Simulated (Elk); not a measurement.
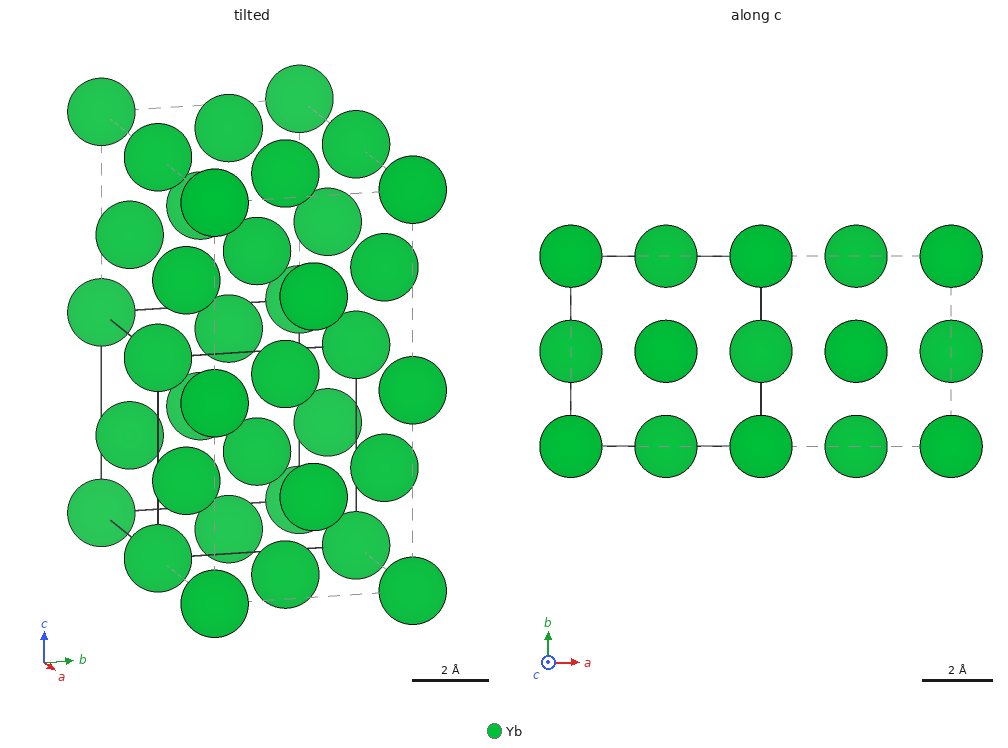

We look at a spheres-only model of the crystal slightly off an axis and along the c axis. Solid lines give the conventional unit cell, repeated here 2×1×2 times.

Describe the crystal.

The element is ytterbium. Its lattice is face-centred cubic, its space group Fm-3m (No. 225). This arrangement goes by the name face-centred cubic (Cu type). The cell holds four atoms. The neighbours of Yb are twelve Yb in a cuboctahedral arrangement at about 3.9 Å.

The structure comes from a structure as deposited in the Crystallography Open Database. Earlier steps of the study may have refined or changed the cell and positions. It went into a calculation with Elk.

Run time: the Elk run behind this took 25 s of wall time on one thread (processor not recorded).
